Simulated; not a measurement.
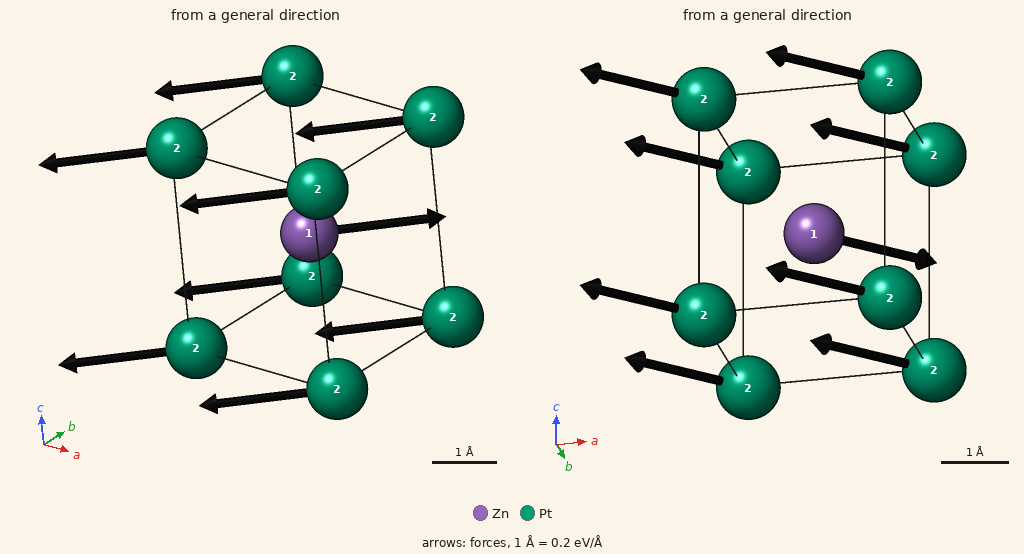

Drawn in the spheres-only manner and seen from two general directions. Thin lines show the simulation cell, with boundary atoms drawn in all their periodic places. The arrows are the computed forces on the atoms.

System: ZnPt. The numbers come from DFT r2SCAN, scalar-relativistic, plane waves, PAW, using plane waves up to 500 eV, Brillouin-zone sampling on a 16×16×14 mesh, Gaussian smearing of 0.15 eV, no spin polarisation.

Is the structure at a minimum of the energy?

Answer. No. The atoms still feel forces of up to about 0.35 eV/Å, far above a usual threshold of 0.01 to 0.03 eV/Å.

Which atom carries the strongest force?

Answer. Zn1 and Pt2, about 0.35 eV/Å.

It goes back to a structure as deposited in the Crystallography Open Database. The cell was then strained or its atoms displaced on purpose. It was run through an electronic-structure code as a DFT input.

Timing: the r2SCAN single point behind this (2 atoms in its input) took 99 s of wall time on one thread of Arm Neoverse V1, with a peak memory of 0.71 GiB. The host was shared, so the time is rough. The program was a development build.
